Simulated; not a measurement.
# Two runs on La$_{2}$O$_{3}$

System: La$_{2}$O$_{3}$ (P-62m, 5 atoms in the cell).
Method of run A: Kohn-Sham DFT of a periodic cell, LDA, built-in PAW, no spin polarisation.

The structure derives from a Materials Project entry. Text and figures count atoms from 1; the logs count them from 0 in places.

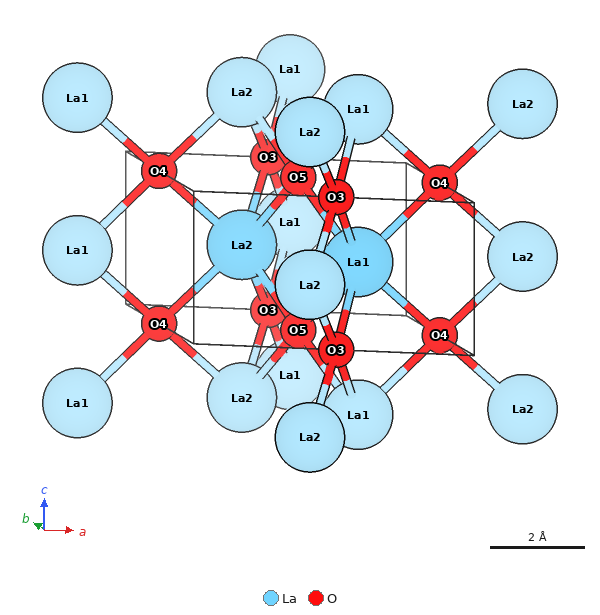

**Figure 1.** The starting structure (ball-and-stick view of the cell of the calculation, seen slightly off an axis; neighbours outside the cell are drawn fainter; atoms are numbered from 1 in the order of the input). Near neighbours in the crystal (not all of them lie inside the picture): La has 6 O at 2.45 Å; O has 4 La at 2.45 Å.

### Input, run A
```yaml
crystal:
  lattice:
    - [6.2667802772, 0.0, 0.0]
    - [-3.1333901386, 5.42719092, 0.0]
    - [0.0, 0.0, 3.299766]
  atoms:
    - { symbol: La, position: [0.6666666667, 0.3333333333, 0.5] }
    - { symbol: La, position: [0.3333333333, 0.6666666667, 0.5] }
    - { symbol: O, position: [0.50801399, 0.0, 0.0] }
    - { symbol: O, position: [0.0, 0.50801399, 0.0] }
    - { symbol: O, position: [0.49198601, 0.49198601, 0.0] }
hamiltonian:
  xc: lda
  pseudopotentials: { kind: paw }
kpoints:
  mp_grid: { grid: [5, 5, 8] }
scf:
  occupations: { method: fermi_dirac, width: 0.05 }
output:
  forces: true
  stress: true
  eigenvalues: true
relax:
  f_tol: 0.01
  max_steps: 40
  cell: { stress_tol: 0.05 }
```

Command:
```bash
dft run input.yaml --threads 2 --pin off --max-ram 5632MiB --backend cpu --events-out ev --progress --plain --runs-dir out
```

Hardware: 2 threads of Intel Xeon @ 2.70GHz, 189 GiB of memory available, shared host.

### Output, shortened to warnings, some set-up lines, iterations and results (run A)
```
Basis set: ecut = 420 eV, 2207 PW (Γ)
Symmetry: 12 space group operations
k-points: 25 of 200 (time reversal used)
Initial density: superposition of atomic densities (neutral atoms: chi_scale 0, normalization atom), corrected by the library's trained network
[...]
SCF iter   1: F=—  HF=-13826.486186 eV  |F-HF|=—  |Δ(HF+E_count)|=         —  Δρ=1.24e-2  dr2=1.75e-1  ethr=1.77e-3  ⟨swp⟩=7.4  Hψ=3151  notcnv=0
SCF iter   2: F=—  HF=-13826.462735 eV  |F-HF|=—  |Δ(HF+E_count)|=   2.35e-2  Δρ=6.59e-3  dr2=3.38e-2  ethr=4.38e-4  ⟨swp⟩=4.6  Hψ=1526  notcnv=0  defer=16
SCF iter   3: F=—  HF=-13826.456415 eV  |F-HF|=—  |Δ(HF+E_count)|=   6.32e-3  Δρ=1.98e-3  dr2=3.70e-3  ethr=8.46e-5  ⟨swp⟩=3.1  Hψ=1053  notcnv=0  defer=16
SCF iter   4: F=—  HF=-13826.458306 eV  |F-HF|=—  |Δ(HF+E_count)|=   1.89e-3  Δρ=2.73e-4  dr2=1.29e-4  ethr=9.26e-6  ⟨swp⟩=2.4  Hψ=978  notcnv=0  defer=16
SCF iter   5: F=—  HF=-13826.458623 eV  |F-HF|=—  |Δ(HF+E_count)|=   3.17e-4  Δρ=7.07e-5  dr2=1.27e-5  ethr=3.23e-7  ⟨swp⟩=2.1  Hψ=976  notcnv=0  defer=16
[... 60 lines ...]
SCF iter   4: F=—  HF=-13826.513305 eV  |F-HF|=—  |Δ(HF+E_count)|=   1.17e-8  Δρ=1.05e-6  dr2=1.48e-9  ethr=2.02e-11  ⟨swp⟩=2.0  Hψ=759  notcnv=0
SCF iter   5: F=—  HF=-13826.513305 eV  |F-HF|=—  |Δ(HF+E_count)|=   1.61e-9  Δρ=4.10e-7  dr2=2.01e-10  ethr=3.70e-12  ⟨swp⟩=2.0  Hψ=849  notcnv=0
SCF iter   6: F=-13826.513305 eV  HF=-13826.513305 eV  |F-HF|=9.09e-12  |Δ(HF+E_count)|=  3.82e-11  Δρ=1.36e-7  dr2=1.66e-11  ethr=1.00e-12  ⟨swp⟩=5.9  Hψ=2822  notcnv=0
SCF 8 converged in 6 iterations: F = -13826.513305 eV  dr2 = 1.66e-11
relax step   8: F+E_penalty+E_count = -13826.51330544 eV  Δ(F+E_penalty+E_count) = +2.849e-4 eV  max|allowed force component| = 1.305e-4 eV/Å  Δτ_max = 0.0000 Å  P = -0.004 …
basis re-selected at this cell: Δ(F+E_penalty+E_count) = +2.849e-4 eV, ΔP = -0.002 GPa vs the last step (what re-selecting the basis moved, of the pressure what is left beyond the Pulay correction that the steps carried, after the strain that the cell walked since its last selection, with what the …
SCF converged after 6 iterations
Free energy (F): -13826.513305 eV
Harris-Foulkes:  -13826.513305 eV  (|F-HF|=9.09e-12)
Internal energy: -13826.513305 eV  (E = F + TS)
E sigma→0 (E₀):  -13826.513305 eV
Entropy (-TS):   -0.000000 eV (-0.000 meV/atom)
Fermi energy:    6.747917 eV
--- Per-component energies (eV) ---
  E_band       = -172.502069
  E_kinetic    = 911.663132
  E_local      = -2774.584116  (includes V_loc(G=0)·N_el)
  E_nonlocal   = 350.270277
  E_hartree    = 1082.186621
  E_xc         = -497.165496
  E_vxc        = -578.322817  (∫ρ·V_xc dr)
  E_paw        = -10930.345237  (= ΣΔE_a)
  E_vpaw       = -245.909005  (= ΣTr[D̂ρ^β])
  E_aug_tail   = 0.007380  (compensation charges beyond the density's cutoff)
  E_ewald      = -1969.482062
  E_core_change = 0.936197  (= ΣΔE_core)
  E_smearing   = -0.000000  (= −TS)
  E_closure    = 0.000000  (closes the sum)
  Σ components = -13826.513305   (vs F -13826.513305, Δ=0.00e0)
--- Forces (eV/Å), atoms counted from 1 ---
  atom   1  La    -0.00000000     0.00000000     0.00000000
  atom   2  La     0.00000000    -0.00000000     0.00000000
  atom   3  O     -0.00013049     0.00000000     0.00000000
  atom   4  O      0.00006525    -0.00011301     0.00000000
  atom   5  O      0.00006525     0.00011301     0.00000000
  max |Σ_I F_I| component: 5.69e-19 eV/Å
--- Stress (GPa, compression-positive) ---
       -0.004039       0.000000       0.000000
       -0.000000      -0.004039       0.000000
        0.000000       0.000000      -0.004888
  P = ⅓ Tr σ = -0.0043 GPa (-0.043 kbar)
--- Relaxed structure (6 steps of the walk, 5 accepted, 2 SCFs on fresh bases) ---
  F+E_penalty+E_count = -13826.51330544 eV   max|allowed force component| = 1.305e-4 eV/Å   (the final SCF, on the basis selected at the relaxed cell)
  cell:  # Å, volume = 109.4386 Å³
    - [6.253839815177128, 0.0, 0.0]
    - [-3.126919907588564, 5.415984151141971, 0.0]
    - [0.0, 0.0, 3.2310708731879787]
  atoms:
    - { symbol: La, position: [0.666666666666667, 0.33333333333333337, 0.49999999999999994] }
[...]
```

The input of run B differs as follows (lines with − go, lines with + come):
```diff
-  xc: lda
+  xc: r2scan
```

Predict how the results change.

The total energies belong to different methods, so their difference says nothing on which is more stable or more accurate. The gap on the mesh goes from 1.20 to 1.92 eV. The volume per atom goes from 21.89 to 22.93 Å³. The functional changes from LDA to r2SCAN. The SCF takes 46 iterations over all geometry steps against 54. The default cutoff goes from 420 to 500 eV with the change. On the same kind of shared host run B took about 1.7 times as long.

### Output, shortened to warnings, some set-up lines, iterations and results (run B)
```
Basis set: ecut = 500 eV, 2833 PW (Γ), exchange–correlation on 192×192×100 points (64 copies of the dense FFT grid, shifted against one another)
Symmetry: 12 space group operations
k-points: 25 of 200 (time reversal used)
Initial density: superposition of atomic densities (neutral atoms: chi_scale 0, normalization atom), corrected by the library's trained network
[...]
SCF iter   1: F=—  HF=-14244.223409 eV  |F-HF|=—  |Δ(HF+E_count)|=         —  Δρ=1.34e-2  dr2=2.75e-1  dr2_τ=2.03e-1  ethr=1.77e-3  ⟨swp⟩=6.7  Hψ=3132  notcnv=0
SCF iter   2: F=—  HF=-14244.371597 eV  |F-HF|=—  |Δ(HF+E_count)|=   1.48e-1  Δρ=7.07e-3  dr2=2.50e-2  dr2_τ=1.22e-2  ethr=6.88e-4  ⟨swp⟩=4.3  Hψ=1487  notcnv=0  defer=22
SCF iter   3: F=—  HF=-14244.370526 eV  |F-HF|=—  |Δ(HF+E_count)|=   1.07e-3  Δρ=2.62e-3  dr2=6.76e-3  dr2_τ=4.46e-4  ethr=6.24e-5  ⟨swp⟩=2.7  Hψ=1164  notcnv=0  defer=22
SCF iter   4: F=—  HF=-14244.370800 eV  |F-HF|=—  |Δ(HF+E_count)|=   2.73e-4  Δρ=1.26e-3  dr2=1.25e-3  dr2_τ=8.69e-5  ethr=1.69e-5  ⟨swp⟩=3.9  Hψ=1173  notcnv=0  defer=23
SCF iter   5: F=—  HF=-14244.371296 eV  |F-HF|=—  |Δ(HF+E_count)|=   4.97e-4  Δρ=2.96e-4  dr2=9.90e-5  dr2_τ=3.21e-6  ethr=3.13e-6  ⟨swp⟩=3.0  Hψ=1164  notcnv=0  defer=22
[... 48 lines ...]
SCF iter   6: F=—  HF=-14244.399140 eV  |F-HF|=—  |Δ(HF+E_count)|=   1.28e-9  Δρ=2.93e-7  dr2=3.00e-10  dr2_τ=5.61e-12  ethr=2.44e-12  ⟨swp⟩=2.0  Hψ=794  notcnv=0
SCF iter   7: F=—  HF=-14244.399140 eV  |F-HF|=—  |Δ(HF+E_count)|=  7.35e-10  Δρ=1.31e-7  dr2=5.49e-11  dr2_τ=1.33e-12  ethr=1.00e-12  ⟨swp⟩=2.0  Hψ=795  notcnv=0
SCF iter   8: F=-14244.399140 eV  HF=-14244.399140 eV  |F-HF|=1.82e-12  |Δ(HF+E_count)|=  8.00e-11  Δρ=5.43e-8  dr2=8.86e-12  dr2_τ=1.86e-13  ethr=1.00e-12  ⟨swp⟩=7.5  …
SCF 6 converged in 8 iterations: F = -14244.399140 eV  dr2 = 8.86e-12
relax step   6: F+E_penalty+E_count = -14244.39914009 eV  Δ(F+E_penalty+E_count) = -6.373e-4 eV  max|allowed force component| = 2.152e-3 eV/Å  Δτ_max = 0.0000 Å  P = +0.006 …
basis re-selected at this cell: Δ(F+E_penalty+E_count) = -6.373e-4 eV, ΔP = -0.005 GPa vs the last step (what re-selecting the basis moved, of the pressure what is left beyond the Pulay correction that the steps carried, after the strain that the cell walked since its last selection, with what the …
SCF converged after 8 iterations
Free energy (F): -14244.399140 eV
Harris-Foulkes:  -14244.399140 eV  (|F-HF|=1.82e-12)
Internal energy: -14244.399140 eV  (E = F + TS)
E sigma→0 (E₀):  -14244.399140 eV
Fermi energy:    6.581257 eV
--- Per-component energies (eV) ---
  E_band       = -205.844319
  E_kinetic    = 914.266835
  E_local      = -2808.753264  (includes V_loc(G=0)·N_el)
  E_nonlocal   = 331.549723
  E_hartree    = 1099.702407
  E_xc         = -487.534999
  E_vxc        = -643.080689  (∫ρ·V_xc dr)
  E_paw        = -11355.602992  (= ΣΔE_a)
  E_vpaw       = -236.970305  (= ΣTr[D̂ρ^β])
  E_aug_tail   = 0.003056  (compensation charges beyond the density's cutoff)
  E_vtau       = 37.735342  (kinetic-family band-sum trace: ∫τ·v_τ [+ j·A + Jᵃ·Aᵃ] dr)
  E_ewald      = -1938.071108
  E_core_change = 0.041202  (= ΣΔE_core)
  E_smearing   = -0.000000  (= −TS)
  E_closure    = 0.000000  (closes the sum)
  Σ components = -14244.399140   (vs F -14244.399140, Δ=0.00e0)
--- Forces (eV/Å), atoms counted from 1 ---
  atom   1  La     0.00000000    -0.00000000     0.00000000
  atom   2  La     0.00000000     0.00000000     0.00000000
  atom   3  O     -0.00215157     0.00000000     0.00000000
  atom   4  O      0.00107578    -0.00186331     0.00000000
  atom   5  O      0.00107578     0.00186331     0.00000000
  max |Σ_I F_I| component: 1.08e-18 eV/Å
--- Stress (GPa, compression-positive) ---
       -0.002785       0.000000      -0.000000
        0.000000      -0.002785      -0.000000
       -0.000000      -0.000000       0.024379
  P = ⅓ Tr σ = 0.0063 GPa (0.063 kbar)
--- Relaxed structure (5 steps of the walk, 4 accepted, 1 SCFs on fresh bases) ---
  F+E_penalty+E_count = -14244.39914009 eV   max|allowed force component| = 2.152e-3 eV/Å   (the final SCF, on the basis selected at the relaxed cell)
[...]
```

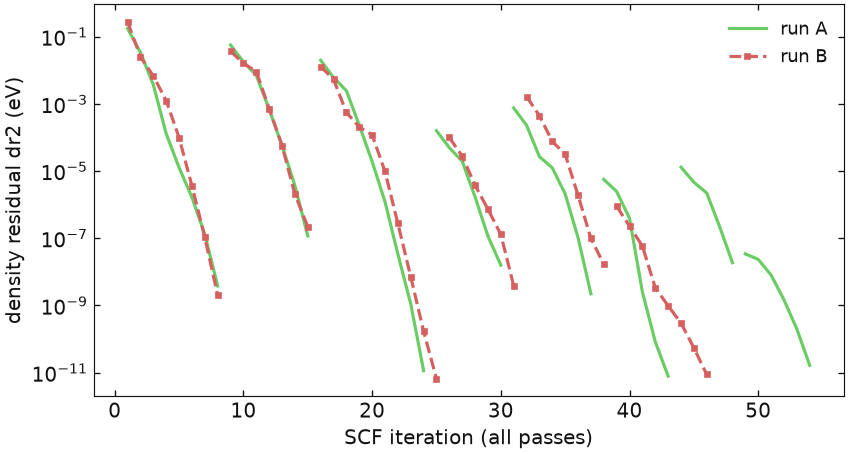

**Figure 2.** Convergence of the two runs: density residual dr2 against the SCF iteration. A break in a curve parts two SCF passes. Run A takes 54 iterations in all, and run B takes 46.

### The two runs side by side

```csv
quantity,run A,run B
outcome,converged,converged
free energy per atom (eV),−2765.3027,−2848.8798
gap on the mesh (eV),1.20,1.92
pressure (GPa),0.00,0.01
volume per atom (Å³),21.89,22.93
largest force (eV/Å),0.000,0.002
SCF iterations,54,46
irreducible k-points,25,25
wall time (shared host),43 s,75 s
```

For run B: Points of doubt noted for this run: state may lie high.
